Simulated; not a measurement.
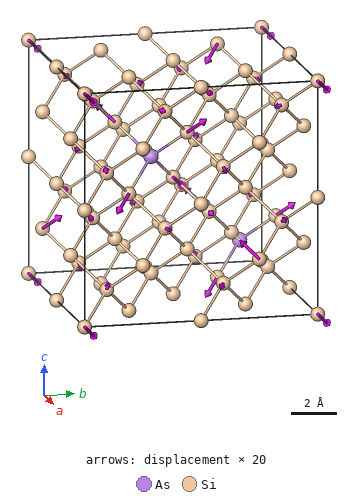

This is a relaxation of a defect cell of composition Si31As. The starting structure is drawn; purple arrows show the displacements, 20 times their true length.

A ball-and-stick model of the conventional cell (2 times the calculation's cell), seen slightly off an axis. Lengths and directions refer to the drawn axes.

All numbers below come from DFT PBEsol, scalar-relativistic, plane waves, PAW.

Input
```yaml
crystal:
  lattice:
    - [-5.4338341616, -5.4338341616, 5.4338341616]
    - [5.4338341616, 5.4338341616, 5.4338341616]
    - [-5.4338341616, 5.4338341616, -5.4338341616]
  atoms:
    - { symbol: As, position: [0.0, 0.25, 0.0], spin: 0.2 }
    - { symbol: Si, position: [0.25, 0.25, 0.75] }
    - { symbol: Si, position: [0.0, 0.5, 0.75] }
    - { symbol: Si, position: [0.5, 0.25, 0.5] }
    - { symbol: Si, position: [0.25, 0.5, 0.5] }
    - { symbol: Si, position: [0.0, 0.75, 0.5] }
    - { symbol: Si, position: [0.75, 0.25, 0.25] }
    - { symbol: Si, position: [0.5, 0.5, 0.25] }
    - { symbol: Si, position: [0.25, 0.75, 0.25] }
    - { symbol: Si, position: [0.0, 0.0, 0.25] }
    - { symbol: Si, position: [0.75, 0.5, 0.0] }
    - { symbol: Si, position: [0.5, 0.75, 0.0] }
    - { symbol: Si, position: [0.25, 0.0, 0.0] }
    - { symbol: Si, position: [0.75, 0.75, 0.75] }
    - { symbol: Si, position: [0.5, 0.0, 0.75] }
    - { symbol: Si, position: [0.75, 0.0, 0.5] }
    - { symbol: Si, position: [0.0, 0.0, 0.0], spin: 0.2 }
    - { symbol: Si, position: [0.25, 0.0, 0.75] }
    - { symbol: Si, position: [0.0, 0.25, 0.75], spin: 0.2 }
    - { symbol: Si, position: [0.5, 0.0, 0.5] }
    - { symbol: Si, position: [0.25, 0.25, 0.5] }
    - { symbol: Si, position: [0.0, 0.5, 0.5] }
    - { symbol: Si, position: [0.75, 0.0, 0.25] }
    - { symbol: Si, position: [0.5, 0.25, 0.25] }
    - { symbol: Si, position: [0.25, 0.5, 0.25], spin: 0.2 }
    - { symbol: Si, position: [0.0, 0.75, 0.25] }
    - { symbol: Si, position: [0.75, 0.25, 0.0], spin: 0.2 }
    - { symbol: Si, position: [0.5, 0.5, 0.0] }
    - { symbol: Si, position: [0.25, 0.75, 0.0] }
    - { symbol: Si, position: [0.75, 0.5, 0.75] }
    - { symbol: Si, position: [0.5, 0.75, 0.75] }
    - { symbol: Si, position: [0.75, 0.75, 0.5] }
  host:
    lattice:
      - [0.0, 2.7169170808, 2.7169170808]
      - [2.7169170808, 0.0, 2.7169170808]
      - [2.7169170808, 2.7169170808, 0.0]
    atoms:
      - { symbol: Si, position: [0.25, 0.25, 0.25] }
      - { symbol: Si, position: [0.0, 0.0, 0.0] }
basis:
  ecutwfc: 420
  xc_grid: 2
kpoints:
  mp_grid: { grid: [2, 2, 2], shift: [0.5, 0.5, 0.5] }
hamiltonian:
  xc: pbesol
scf:
  occupations: { method: gaussian, width: 0.02 }
  lower_state_search: "off"
output:
  forces: true
  stress: false
  eigenvalues: true
  populations: true
  charged_corrections:
    defect_position: [0.0, 0.25, 0.0]
    epsilon: [[13.2946, 0.0, 0.0], [0.0, 13.2946, 0.0], [0.0, 0.0, 13.2946]]
  write_density: true
  write_potential: true
  elf: true
  volumetric_format: npy
magnetization:
  spin_polarized: true
relax:
  adjacent_minimum: "off"
  f_tol: 0.03
  max_steps: 40
```

Command:
```bash
dft run input.yaml --threads 8 --pin off --max-ram 16384MiB --backend cpu --events-out ev --progress --plain --runs-dir out
```

Which element moves most?

Silicon: up to 0.066 Å, against 0.000 Å for arsenic.

What did the optimiser do to the structure, and how much energy did it gain?

The largest moves, 0.066 Å, are those of Si17, Si19, Si25 and Si27. Si25 goes along [1 1 1]. As stays in place. The cell stays as it was. Some distances before and after: As1–Si17 2.353 → 2.419 Å. Among the angles between lasting bonds that change: Si19–Si3–Si22 109.5° → 107.4°. After 2 geometry steps the energy has fallen by 0.111 eV per cell of the calculation. The largest force component goes from 0.45 to 0.007 eV/Å. The run took 20 s on 8 threads of AMD EPYC 7B13 (Zen 3), with other jobs on the host, peak memory 1.7 GiB.
